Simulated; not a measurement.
Consider AgB$_{2}$.

```
Ag B
1.0
     3.05884    0.00000    0.00000
    -1.52942    2.64903    0.00000
     0.00000    0.00000    3.30355
Ag B
1 2
Direct
  0.00000 0.00000 0.00000
  0.33333 0.66667 0.50000
  0.66667 0.33333 0.50000
```

Space group P6/mmm; computed pressure about 28 GPa in this cell; computed without spin polarisation.

Method: DFT, PBEsol, PAW with the program's default frozen-core files, scalar-relativistic.

Predict the valence pseudo-density and electron localisation function between the atoms.

B–B (1.77 Å): ρ is about 0.86 e/Å³ halfway; the ELF peaks at about 0.90 between the atoms.
Ag–B (2.42 Å): the density is about 0.38 e/Å³ at the midpoint; the ELF peaks at about 0.55 in the valence shell of B, 0.8 Å from its nucleus, and drops to about 0.20 between the two atoms; no shared electron pair shows on this line.

Does the calculation give a band gap?

It has no gap at the Fermi level at this level of theory.

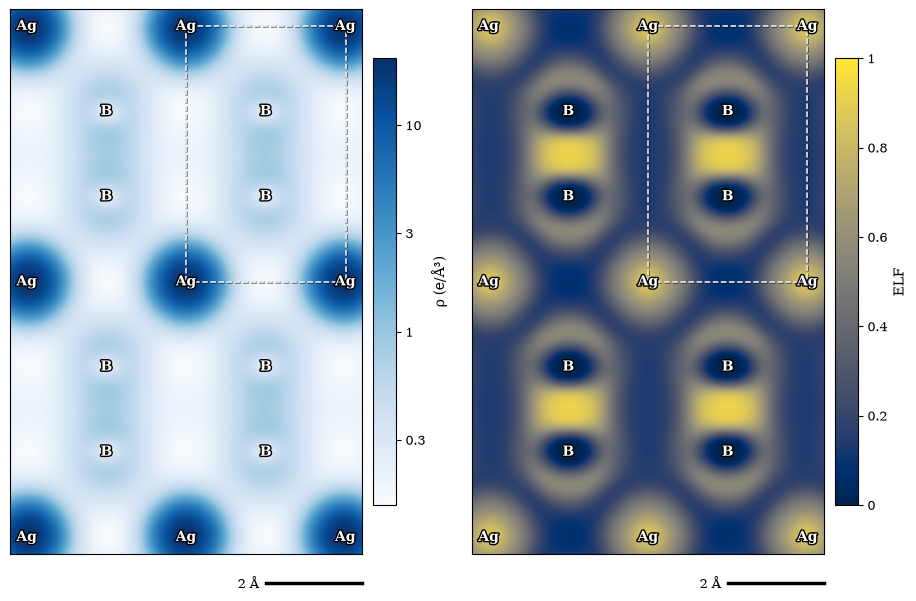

Computed valence pseudo-density and electron localisation function on the (110) plane of the conventional cell, in this order. 

Run time: the run behind this (3 atoms in its input) took 6.8 s on one thread of Arm Neoverse V2, with a peak memory of 0.4 GiB. Launch command: `dft run input.yaml --threads 1 --pin off --max-ram 4096MiB --backend cpu --events-out ev --progress --plain --runs-dir out`. The host was shared with other jobs. The program was a development build.
